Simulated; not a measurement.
# Two runs on BN

System: BN (P6₃/mmc, 4 atoms in the cell).
Method of the first run: Kohn-Sham DFT of a periodic cell, PBE with D4, built-in PAW, no spin polarisation.

The structure derives from an entry of the Crystallography Open Database. Text and figures count atoms from 1; the logs count them from 0 in places.

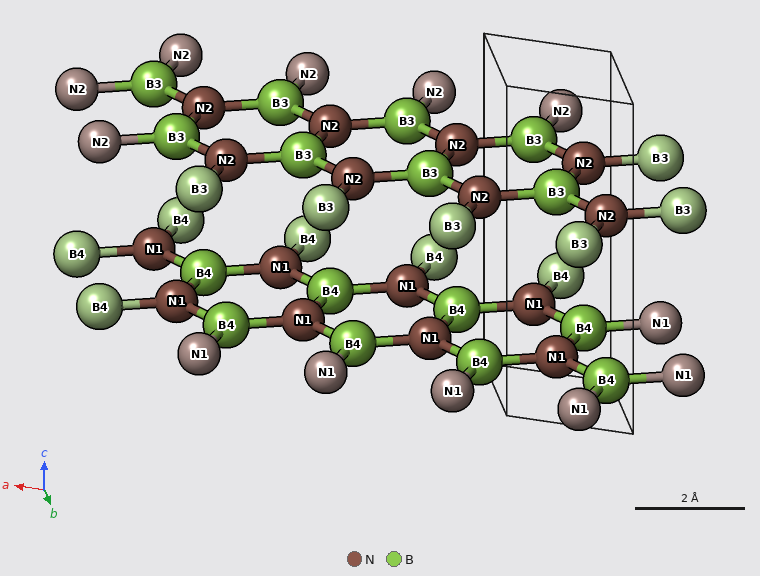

The input geometry (ball-and-stick view of the cell of the calculation, repeated 4 × 2 × 1, seen at an oblique angle; neighbours outside the cell are drawn fainter; atoms are numbered from 1 in the order of the input). Near neighbours in the crystal (not all of them lie inside the picture): N has 3 B at 1.44 Å; B has 3 N at 1.44 Å.

## The input, the first run
```yaml
crystal:
  lattice:
    - [2.49824, 0.0, 0.0]
    - [-1.24912, 2.1635393048, 0.0]
    - [0.0, 0.0, 6.6357]
  atoms:
    - { symbol: "N", position: [0.6666666667, 0.3333333333, 0.25] }
    - { symbol: "N", position: [0.3333333333, 0.6666666667, 0.75] }
    - { symbol: B, position: [0.6666666667, 0.3333333333, 0.75] }
    - { symbol: B, position: [0.3333333333, 0.6666666667, 0.25] }
hamiltonian:
  xc: pbe
  pseudopotentials: { kind: paw }
  dispersion: d4
kpoints:
  mp_grid: { grid: [12, 12, 4] }
scf:
  occupations: { method: fermi_dirac, width: 0.05 }
output:
  forces: true
  stress: true
relax:
  f_tol: 0.01
  max_steps: 40
  cell: { stress_tol: 0.05 }
```

Command:
```bash
dft run input.yaml --threads 2 --pin off --max-ram 5632MiB --backend cpu --events-out ev --progress --plain --runs-dir out
```

Hardware: 2 threads of Intel Xeon @ 2.50GHz (Skylake/Cascade Lake), 189 GiB of memory available, shared host.

## Output, shortened to warnings, some set-up lines, iterations and results (the first run)
```
Basis set: ecut = 420 eV, 689 PW (Γ), exchange–correlation on 36×36×90 points (8 copies of the dense FFT grid, shifted against one another)
Symmetry: 24 space group operations
k-points: 57 of 576
Initial density: superposition of atomic densities (neutral atoms: chi_scale 0, normalization atom), corrected by the library's trained network
[...]
SCF iter   1: F=—  HF=-1085.445620 eV  |F-HF|=—  |Δ(HF+E_count)|=         —  Δρ=1.47e-3  dr2=2.09e-4  ethr=1.77e-3  ⟨swp⟩=6.6  Hψ=4225  notcnv=0
SCF iter   2: F=—  HF=-1085.446661 eV  |F-HF|=—  |Δ(HF+E_count)|=   1.04e-3  Δρ=7.40e-4  dr2=4.17e-5  ethr=1.31e-6  ⟨swp⟩=2.2  Hψ=1572  notcnv=0
SCF iter   3: F=—  HF=-1085.446966 eV  |F-HF|=—  |Δ(HF+E_count)|=   3.05e-4  Δρ=3.29e-4  dr2=8.77e-6  ethr=2.61e-7  ⟨swp⟩=2.0  Hψ=1108  notcnv=0
SCF iter   4: F=-1085.447037 eV  HF=-1085.447036 eV  |F-HF|=3.46e-7  |Δ(HF+E_count)|=   7.03e-5  Δρ=2.37e-5  dr2=6.81e-8  ethr=5.48e-8  ⟨swp⟩=2.1  Hψ=1140  notcnv=0
SCF iter   5: F=-1085.447037 eV  HF=-1085.447037 eV  |F-HF|=5.96e-9  |Δ(HF+E_count)|=   3.78e-7  Δρ=4.60e-6  dr2=4.86e-9  ethr=4.25e-10  ⟨swp⟩=2.0  Hψ=1136  notcnv=0
[... 29 lines ...]
SCF iter   2: F=—  HF=-1085.450659 eV  |F-HF|=—  |Δ(HF+E_count)|=   6.82e-6  Δρ=9.60e-6  dr2=8.69e-9  ethr=2.22e-10  ⟨swp⟩=2.2  Hψ=1109  notcnv=0
SCF iter   3: F=—  HF=-1085.450659 eV  |F-HF|=—  |Δ(HF+E_count)|=   2.98e-8  Δρ=3.81e-6  dr2=3.03e-9  ethr=5.43e-11  ⟨swp⟩=2.0  Hψ=1136  notcnv=0
SCF iter   4: F=-1085.450659 eV  HF=-1085.450659 eV  |F-HF|=1.17e-10  |Δ(HF+E_count)|=  5.95e-10  Δρ=4.88e-7  dr2=3.10e-11  ethr=1.00e-12  ⟨swp⟩=3.8  Hψ=3090  notcnv=0
SCF 6 converged in 4 iterations: F = -1085.450659 eV  dr2 = 3.10e-11
relax step   6: F+E_penalty+E_count = -1085.45065892 eV  Δ(F+E_penalty+E_count) = +3.431e-4 eV  max|allowed force component| = 3.562e-16 eV/Å  Δτ_max = 0.0000 Å  P = -0.015 …
basis re-selected at this cell: Δ(F+E_penalty+E_count) = +3.431e-4 eV, ΔP = -0.007 GPa vs the last step (what re-selecting the basis moved, of the pressure what is left beyond the Pulay correction that the steps carried, after the strain that the cell walked since its last selection, with what the …
SCF converged after 4 iterations
Free energy (F): -1085.450659 eV
Harris-Foulkes:  -1085.450659 eV  (|F-HF|=1.17e-10)
Internal energy: -1085.450659 eV  (E = F + TS)
E sigma→0 (E₀):  -1085.450659 eV
Fermi energy:    7.035304 eV
--- Per-component energies (eV) ---
  E_band       = -35.988452
  E_kinetic    = 366.626351
  E_local      = -679.703836  (includes V_loc(G=0)·N_el)
  E_nonlocal   = 115.591835
  E_hartree    = 217.966471
  E_xc         = -184.396471
  E_vxc        = -228.781194  (∫ρ·V_xc dr)
  E_paw        = -413.607591  (= ΣΔE_a)
  E_vpaw       = -45.654698  (= ΣTr[D̂ρ^β])
  E_aug_tail   = 0.000203  (compensation charges beyond the density's cutoff)
  E_ewald      = -507.276900
  E_disp       = -0.650722  (pairwise vdW)
  E_smearing   = -0.000000  (= −TS)
  E_closure    = 0.000000  (closes the sum)
  Σ components = -1085.450659   (vs F -1085.450659, Δ=0.00e0)
--- Forces (eV/Å), atoms counted from 1 ---
  atom   1  N      0.00000000    -0.00000000     0.00000000
  atom   2  N     -0.00000000     0.00000000    -0.00000000
  atom   3  B      0.00000000    -0.00000000     0.00000000
  atom   4  B     -0.00000000     0.00000000    -0.00000000
  max |Σ_I F_I| component: 7.40e-17 eV/Å
--- Stress (GPa, compression-positive) ---
       -0.010463      -0.000000       0.000000
       -0.000000      -0.010463      -0.000000
        0.000000      -0.000000      -0.024548
  P = ⅓ Tr σ = -0.0152 GPa (-0.152 kbar)
--- Relaxed structure (4 steps of the walk, 4 accepted, 2 SCFs on fresh bases) ---
  F+E_penalty+E_count = -1085.45065892 eV   max|allowed force component| = 3.562e-16 eV/Å   (the final SCF, on the basis selected at the relaxed cell)
  cell:  # Å, volume = 35.6872 Å³
    - [2.507039548559048, 1.5805498071279e-34, 3.890584140622523e-34]
    - [-1.253519774279524, 2.171159937344407, -3.379503590145332e-19]
    - [1.0333974790906062e-33, -1.036513268958489e-18, 6.556310590528931]
  atoms:
    - { symbol: N, position: [0.6666666666666665, 0.33333333333333326, 0.25] }
[...]
```

The second run used a changed input.

## The two runs side by side

| quantity | the first run | the second run |
| --- | --- | --- |
| outcome | converged | converged |
| free energy per atom (eV) | −271.3627 | −266.9815 |
| pressure (GPa) | −0.02 | −0.03 |
| volume per atom (Å³) | 8.92 | 8.78 |
| largest force (eV/Å) | 0.000 | 0.000 |
| SCF iterations | 27 | 38 |
| irreducible k-points | 57 | 57 |
| wall time (shared host) | 17 s | 13 s |

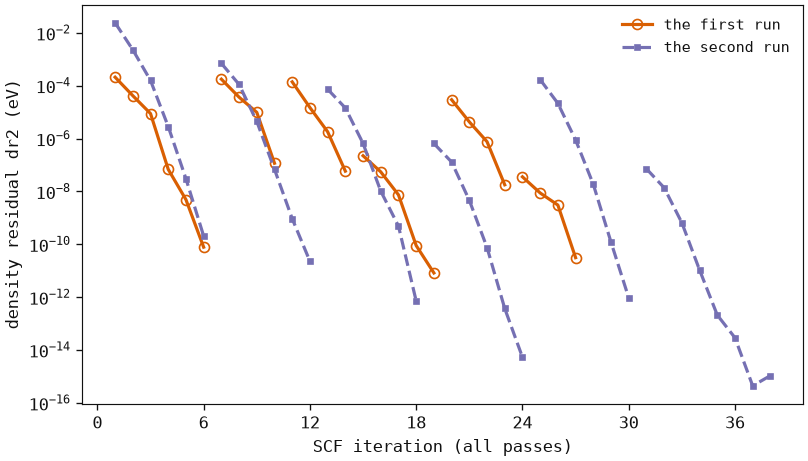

Convergence of the two runs: density residual dr2 against the SCF iteration. A break in a curve parts two SCF passes. The first run takes 27 iterations in all, and the second run takes 38.

Which change of the input explains these differences?

The change (lines with − go, lines with + come):
```diff
-  xc: pbe
+  xc: pbesol
```

The total energies belong to different methods, so their difference says nothing on which is more stable or more accurate. The volume per atom goes from 8.92 to 8.78 Å³. The functional changes from PBE to PBEsol. The SCF takes 38 iterations over all geometry steps against 27.

## Output, shortened to warnings, some set-up lines, iterations and results (the second run)
```
Basis set: ecut = 420 eV, 689 PW (Γ), exchange–correlation on 36×36×90 points (8 copies of the dense FFT grid, shifted against one another)
Symmetry: 24 space group operations
k-points: 57 of 576
Initial density: superposition of atomic densities (neutral atoms: chi_scale 0, normalization atom), corrected by the library's trained network
[...]
SCF iter   1: F=—  HF=-1067.929845 eV  |F-HF|=—  |Δ(HF+E_count)|=         —  Δρ=8.58e-3  dr2=2.39e-2  ethr=1.77e-3  ⟨swp⟩=6.6  Hψ=4218  notcnv=0
SCF iter   2: F=—  HF=-1067.924047 eV  |F-HF|=—  |Δ(HF+E_count)|=   5.80e-3  Δρ=3.02e-3  dr2=2.27e-3  ethr=1.49e-4  ⟨swp⟩=2.6  Hψ=1752  notcnv=0
SCF iter   3: F=—  HF=-1067.923521 eV  |F-HF|=—  |Δ(HF+E_count)|=   5.26e-4  Δρ=8.27e-4  dr2=1.57e-4  ethr=1.42e-5  ⟨swp⟩=2.3  Hψ=1138  notcnv=0
SCF iter   4: F=—  HF=-1067.923605 eV  |F-HF|=—  |Δ(HF+E_count)|=   8.41e-5  Δρ=1.36e-4  dr2=2.83e-6  ethr=9.83e-7  ⟨swp⟩=2.7  Hψ=1161  notcnv=0
SCF iter   5: F=—  HF=-1067.923608 eV  |F-HF|=—  |Δ(HF+E_count)|=   3.08e-6  Δρ=1.37e-5  dr2=3.01e-8  ethr=1.77e-8  ⟨swp⟩=2.2  Hψ=1054  notcnv=0
[... 40 lines ...]
SCF iter   6: F=-1067.925999 eV  HF=-1067.925999 eV  |F-HF|=2.27e-13  |Δ(HF+E_count)|=  4.55e-13  Δρ=1.13e-8  dr2=2.88e-14  ethr=1.00e-12  ⟨swp⟩=1.0  Hψ=684  notcnv=0
SCF iter   7: F=-1067.925999 eV  HF=-1067.925999 eV  |F-HF|=2.27e-13  |Δ(HF+E_count)|=  2.27e-13  Δρ=2.00e-9  dr2=4.38e-16  ethr=1.00e-12  ⟨swp⟩=1.0  Hψ=684  notcnv=0
SCF iter   8: F=-1067.925999 eV  HF=-1067.925999 eV  |F-HF|=4.55e-13  |Δ(HF+E_count)|=  2.27e-13  Δρ=2.12e-9  dr2=1.07e-15  ethr=1.00e-12  ⟨swp⟩=1.2  Hψ=1611  notcnv=0
SCF 6 converged in 8 iterations: F = -1067.925999 eV  dr2 = 1.07e-15
relax step   6: F+E_penalty+E_count = -1067.92599870 eV  Δ(F+E_penalty+E_count) = +7.122e-4 eV  max|allowed force component| = 9.622e-16 eV/Å  Δτ_max = 0.0000 Å  P = -0.026 …
basis re-selected at this cell: Δ(F+E_penalty+E_count) = +7.122e-4 eV, ΔP = -0.018 GPa vs the last step (what re-selecting the basis moved, of the pressure what is left beyond the Pulay correction that the steps carried, after the strain that the cell walked since its last selection, with what the …
SCF converged after 8 iterations
Free energy (F): -1067.925999 eV
Harris-Foulkes:  -1067.925999 eV  (|F-HF|=4.55e-13)
Internal energy: -1067.925999 eV  (E = F + TS)
E sigma→0 (E₀):  -1067.925999 eV
Fermi energy:    7.061478 eV
--- Per-component energies (eV) ---
  E_band       = -34.834493
  E_kinetic    = 365.982266
  E_local      = -667.163738  (includes V_loc(G=0)·N_el)
  E_nonlocal   = 116.080164
  E_hartree    = 211.911255
  E_xc         = -182.596172
  E_vxc        = -227.558215  (∫ρ·V_xc dr)
  E_paw        = -397.900430  (= ΣΔE_a)
  E_vpaw       = -45.997673  (= ΣTr[D̂ρ^β])
  E_aug_tail   = 0.000191  (compensation charges beyond the density's cutoff)
  E_ewald      = -513.945766
  E_disp       = -0.379389  (pairwise vdW)
  E_core_change = 0.085620  (= ΣΔE_core)
  E_smearing   = -0.000000  (= −TS)
  E_closure    = 0.000000  (closes the sum)
  Σ components = -1067.925999   (vs F -1067.925999, Δ=0.00e0)
--- Forces (eV/Å), atoms counted from 1 ---
  atom   1  N      0.00000000    -0.00000000    -0.00000000
  atom   2  N      0.00000000     0.00000000     0.00000000
  atom   3  B      0.00000000    -0.00000000    -0.00000000
  atom   4  B      0.00000000     0.00000000     0.00000000
  max |Σ_I F_I| component: 2.78e-17 eV/Å
--- Stress (GPa, compression-positive) ---
       -0.017755       0.000000       0.000000
        0.000000      -0.017755      -0.000000
        0.000000      -0.000000      -0.042284
  P = ⅓ Tr σ = -0.0259 GPa (-0.259 kbar)
--- Relaxed structure (4 steps of the walk, 4 accepted, 2 SCFs on fresh bases) ---
  F+E_penalty+E_count = -1067.92599870 eV   max|allowed force component| = 9.622e-16 eV/Å   (the final SCF, on the basis selected at the relaxed cell)
  cell:  # Å, volume = 35.1174 Å³
    - [2.5016394781939346, -5.471133947750421e-34, 0.0]
    - [-1.2508197390969673, 2.1664833392259943, -8.878210793010985e-19]
    - [-5.166987395453031e-34, -2.722998525109015e-18, 6.479510934594647]
  atoms:
    - { symbol: N, position: [0.6666666666666666, 0.3333333333333333, 0.24999999999999997] }
[...]
```
